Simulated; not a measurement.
System: a (110) slab cut from AlAs (F-43m), of composition Al8As8HC (not the bulk's), ended by AlAs planes, 18 atoms in the cell. Starting structure of the relaxation:

```yaml
crystal:
  lattice:
    - [8.01039, 0.00000, 0.00000]
    - [0.00000, 5.66420, 0.00000]
    - [0.00000, 0.00000, 26.10779]
  atoms:
    - { symbol: Al, position: [0.25000, 0.50000, 0.32557] }
    - { symbol: Al, position: [0.75000, 0.50000, 0.32557] }
    - { symbol: As, position: [0.50000, 0.25000, 0.32557] }
    - { symbol: As, position: [0.00000, 0.25000, 0.32557] }
    - { symbol: Al, position: [0.50000, 0.00000, 0.40228] }
    - { symbol: Al, position: [0.00000, 0.00000, 0.40228] }
    - { symbol: As, position: [0.75000, 0.75000, 0.40228] }
    - { symbol: As, position: [0.25000, 0.75000, 0.40228] }
    - { symbol: Al, position: [0.75000, 0.50268, 0.48278] }
    - { symbol: Al, position: [0.25000, 0.50268, 0.48278] }
    - { symbol: As, position: [0.00000, 0.25386, 0.47944] }
    - { symbol: As, position: [0.50000, 0.25386, 0.47944] }
    - { symbol: Al, position: [0.00000, 0.92627, 0.53830] }
    - { symbol: Al, position: [0.50000, 0.92627, 0.53830] }
    - { symbol: As, position: [0.25000, 0.71708, 0.56486] }
    - { symbol: As, position: [0.75000, 0.71708, 0.56486] }
    - { symbol: C, position: [0.75000, 0.71708, 0.63994] }
    - { symbol: H, position: [0.75000, 0.71708, 0.68207] }
```

Level of theory: DFT PBE+D3(BJ), scalar-relativistic, plane waves, PAW, spin-polarised, 4×5×1 k mesh, 420 eV cutoff, Gaussian smearing of 0.05 eV.

What does the potential across the slab give for the band edges against vacuum?

From the vacuum level at the right face the ionisation potential is 5.54 eV and the electron affinity 5.23 eV; at the left face they are 4.31 and 4.00 eV. The slab's gap, their difference before rounding, is 0.31 eV. The vacuum level is 1.23 eV higher at the right than at the left, so the slab carries a dipole along its normal; the ramp in the vacuum, at or near the edge of the plot, is the dipole correction that keeps each side flat. Atoms held fixed in the relaxation can make the faces differ, or add to their difference. The outermost atoms are 7.5 Å apart, which leaves 18.6 Å of vacuum in a cell 26.1 Å high.

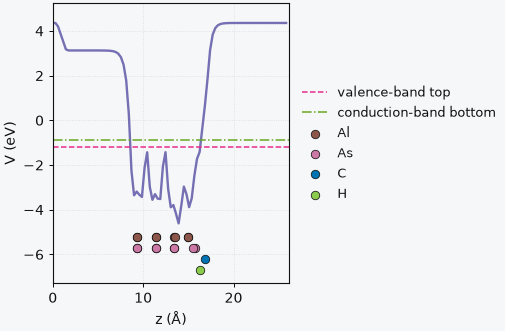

Plane-averaged electrostatic potential energy of an electron across the slab; circles at the bottom mark the heights of the atoms (positions after relaxation).

The PBE+D3(BJ) relaxation behind this (18 atoms in its input) took 12 min of wall time on 4 threads of Intel Xeon 6975P-C (Granite Rapids), with a peak memory of 3.3 GiB. The command was `dft run input.yaml --threads 4 --pin off --max-ram 10240MiB --backend cpu --events-out ev --progress --plain --runs-dir out`. The host was shared, so the time is rough. The program was a development build.
